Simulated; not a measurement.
## Single-point calculation of CsBr

- system: CsBr (2 atoms in the cell)
- method: DFT, PBE, plane waves, PAW, no spin polarisation

The structure derives from a Materials Project entry.

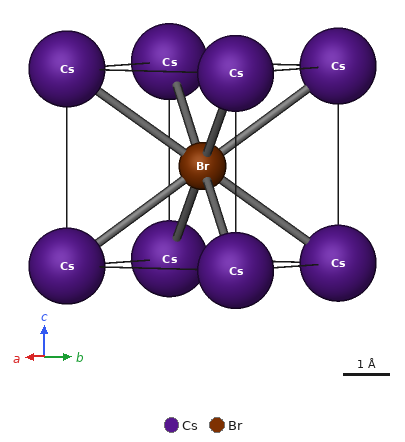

The structure as given in the input (ball-and-stick view of the cell of the calculation, seen at an oblique angle).

Input file:
```yaml
crystal:
  lattice:
    - [4.3684529483, 0.0, 0.0]
    - [0.0, 4.3684529483, 0.0]
    - [0.0, 0.0, 4.3684529483]
  atoms:
    - { symbol: Cs, position: [0.0, 0.0, 0.0] }
    - { symbol: Br, position: [0.5, 0.5, 0.5] }
  symmetry: { detect: false }
kpoints:
  mp_grid: { grid: [6, 6, 6] }
scf:
  occupations: { method: fermi_dirac, width: 0.02 }
  algorithm: density_mixing
  eigensolver: { kind: davidson }
hamiltonian:
  xc: pbe
  pseudopotentials: { kind: paw }
output:
  forces: true
  stress: true
  eigenvalues: true
  efg: { contact_densities: true }
```

Command:
```bash
dft run input.yaml --threads 1 --pin off --max-ram 2048MiB --backend cpu --events-out ev --progress --plain --runs-dir out
```

Log:
```
Cs: output.efg is read without spin–orbit coupling, which moves field gradients at and beside such atoms by some per cent and up to a factor of two; PAW files take it under magnetization.noncollinear and magnetization.spin_orbit
Engine: dft, aarch64-unknown-linux-gnu
Pseudopotentials: kind: paw
Pseudopotential: Cs, paw, valence charge 9, recommended cutoff 420 eV (normal), Cs.paw
Pseudopotential: Br, paw, valence charge 7, recommended cutoff 420 eV (normal), Br.paw
Functional definition: PBE
  parameter kappa = 0.804
  parameter beta = 0.06672455060314922
  exchange = pbe_x(kappa = kappa, mu = beta*pi^2/3)
  correlation = pbe_c(beta = beta)
Crystal: 2 atoms, lattice volume = 83.365 Å³
Basis set: ecut = 420 eV, 1647 PW (Γ), exchange–correlation on 60×60×60 points (8 copies of the dense FFT grid, shifted against one another)
Bands: 12, of which v1, the nominal top of the filled ones, is band 8 counted from 1 (7 counted from 0)
Symmetry: 1 space group operations
k-points: 112 of 216 (time reversal used)
Non-local potential: Cs, projectors of the file, l = 0: 3, l = 1: 2, l = 2: 2, l = 3: 2
Non-local potential: Br, projectors of the file, l = 0: 2, l = 1: 2, l = 2: 2
PAW form: soft (Blöchl's): semilocal exchange-correlation on the pseudo side does not see the compensation charge
PAW one-centre angular grid: Cs, 194 points (default); XC on 64 Gauss nodes
PAW one-centre angular grid: Br, 110 points (default); XC on 64 Gauss nodes
Initial density: superposition of atomic densities (neutral atoms: chi_scale 0, normalization atom), corrected by the library's trained network
Initial wavefunctions: pseudopotential atomic-orbital guess
Functional: x = pbe(κ = 0.804, μ = 0.2195149727645171), c = pbe(β = 0.06672455060314922)
SCF iter   1: F=—  HF=-8457.480517 eV  |F-HF|=—  |Δ(HF+E_count)|=         —  Δρ=4.14e-4  dr2=1.38e-4  ethr=1.77e-3  ⟨swp⟩=12.9  Hψ=8000  notcnv=1
preconditioner: auto → Resta (q_TF=auto, 2.072 Å⁻¹)  ε∞=2.7  [insulator: Δε(μ)=4.314 eV  Ē_g=11.634 eV  σ=0.020 eV  W_gap=1.00  n_scr=18 (ndim 8)  ℏωp=15.2 eV  f_vac=0.000  D(μ)=0.00/eV (n_scr^D=0)  ε∞_Penn≈2.7]
SCF iter   2: F=—  HF=-8457.481949 eV  |F-HF|=—  |Δ(HF+E_count)|=   1.43e-3  Δρ=1.93e-4  dr2=3.58e-5  ethr=8.61e-7  ⟨swp⟩=6.3  Hψ=6193  notcnv=0  defer=87
SCF iter   3: F=—  HF=-8457.482080 eV  |F-HF|=—  |Δ(HF+E_count)|=   1.31e-4  Δρ=7.33e-5  dr2=3.81e-6  ethr=2.24e-7  ⟨swp⟩=3.2  Hψ=3231  notcnv=0  defer=17
automatic band count: iteration 3 solves 11 bands in place of 12: the levels show a gap, and the empty bands left out lie too high to hold charge; the band table lists the bands solved (type scf.n_extra_bands for more)
SCF iter   4: F=—  HF=-8457.482093 eV  |F-HF|=—  |Δ(HF+E_count)|=   1.27e-5  Δρ=3.68e-5  dr2=7.43e-7  ethr=2.38e-8  ⟨swp⟩=3.1  Hψ=2830  notcnv=0  defer=1
iter 5 solved again at ethr=2.61e-10 eV; its pass at ethr=4.64e-9 eV (dr2=4.18e-8 eV) is discarded
iter 5 did not close the SCF: its close was put off for the readings that it lacked (scf_convergence_deferred on its scf_iter line)
SCF iter   5: F=-8457.482094 eV  HF=-8457.482094 eV  |F-HF|=4.93e-9  |Δ(HF+E_count)|=   9.58e-7  Δρ=1.06e-5  dr2=4.28e-8  ethr=2.61e-10  ⟨swp⟩=3.9  Hψ=5414  notcnv=0  defer=1
SCF iter   6: F=-8457.482094 eV  HF=-8457.482094 eV  |F-HF|=2.58e-9  |Δ(HF+E_count)|=   8.86e-9  Δρ=3.29e-6  dr2=4.91e-9  ethr=2.61e-10  ⟨swp⟩=2.6  Hψ=2210  notcnv=0  defer=1
SCF 1 converged in 6 iterations: F = -8457.482094 eV  dr2 = 4.91e-9
  Residual-converged pass: ⟨swp⟩=3.3  Hψ=3014  notcnv=0  max |occ|·‖R‖ = 6.6e-6 eV (tolerance 6.7e-6 eV)  dr2=5.55e-9  dr2_onsite=4.57e-10  max |Δocc| = 0.0e0
  greatest PAW one-centre occupation: 0.925 electrons in one spin orbital (limit 2), on the Cs atom at site 0 (counted from 0), in its partial waves of l = 0
SCF converged after 6 iterations
Free energy (F): -8457.482094 eV
Harris-Foulkes:  -8457.482094 eV  (|F-HF|=2.58e-9)
Internal energy: -8457.482094 eV  (E = F + TS)
E sigma→0 (E₀):  -8457.482094 eV
Fermi energy:    4.814893 eV
--- Per-component energies (eV) ---
  E_band       = -64.633211
  E_kinetic    = 276.345117
  E_local      = -435.430862  (includes V_loc(G=0)·N_el)
  E_nonlocal   = 100.249645
  E_hartree    = 128.856641
  E_xc         = -439.770358
  E_vxc        = -231.243975  (∫ρ·V_xc dr)
  E_paw        = -7313.283403  (= ΣΔE_a)
  E_vpaw       = -32.266080  (= ΣTr[D̂ρ^β])
  E_aug_tail   = -0.000002  (compensation charges beyond the density's cutoff)
  E_ewald      = -774.448872
  E_smearing   = -0.000000  (= −TS)
  E_closure    = 0.000000  (closes the sum)
  Σ components = -8457.482094   (vs F -8457.482094, Δ=0.00e0)
--- Forces (eV/Å), atoms counted from 1 ---
  atom   1  Cs     0.00000020     0.00000018    -0.00000069
  atom   2  Br     0.00000002     0.00000022    -0.00000012
  max |Σ_I F_I| component: 8.06e-7 eV/Å
--- Stress (GPa, compression-positive) ---
        0.185712      -0.000004      -0.000002
       -0.000004       0.185707       0.000000
       -0.000002       0.000000       0.185709
  P = ⅓ Tr σ = 0.1857 GPa (1.857 kbar)
--- PAW observables at the nuclei: V_zz in 10²¹ V/m², potentials from the cell's mean, atoms counted from 1 ---
  atom   1  Cs V_zz =    -0.000029   η = 0.8465   by run symmetry: not_imposed
            electrostatic potential = -9372.876971 V   contact ρ = 1900603.492191 e/Å³
  atom   2  Br V_zz =    -0.000024   η = 0.8138   by run symmetry: not_imposed
            electrostatic potential = -4907.285134 V   contact ρ = 293237.244435 e/Å³
--- Band table (eV; the first three rows and the last of 112) ---
  k-point 0: bands = ["-17.2088", "-9.6610", "-3.8282", "-3.8282", "-3.8282", "2.6254", "2.6254", "2.6254", "6.9493", "7.6108", "7.6108"]
  k-point 1: bands = ["-17.1985", "-9.6620", "-3.9215", "-3.8072", "-3.8072", "2.2565", "2.5858", "2.5858", "7.5624", "7.7766", "8.1608"]
  k-point 2: bands = ["-17.1775", "-9.6650", "-4.0934", "-3.7645", "-3.7645", "1.6740", "2.5038", "2.5038", "8.2148", "8.8454", "9.4016"]
  k-point 111: bands = ["-17.0959", "-9.5058", "-4.1791", "-4.1791", "-4.1791", "1.5903", "1.5903", "1.5903", "10.7066", "10.7066", "10.7066"]
```

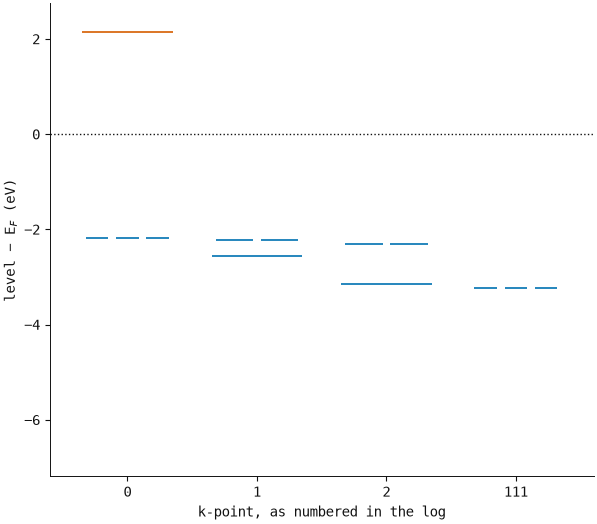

Kohn–Sham levels near the Fermi level (dotted) at the few k-points that the log prints; levels within 0.02 eV of each other stand side by side. Among these points the highest filled and lowest empty levels are 4.32 eV apart; the gap on the full mesh, 4.31 eV, has an edge at a point that isn't printed.

Results in brief:

- outcome: converged
- space group (tolerance 0.01 Å): Pm-3m (221)
- electrons treated: 16
- free energy: −8457.4821 eV
- Fermi energy: 4.815 eV
- gap on the k-point mesh: 4.31 eV
- pressure: 0.19 GPa
- largest force (length of the vector): under 0.001 eV/Å
- hardware: 1 thread of Arm Neoverse V2, 24 GiB of memory available, shared host
- wall time: 15 s
- peak memory: 0.42 GiB

Notes:

Settings chosen away from the usual ones: crystal.symmetry = {"detect": false}, scf.algorithm = "density_mixing", scf.eigensolver.kind = "davidson". The program warns: the field gradients leave out spin–orbit coupling.
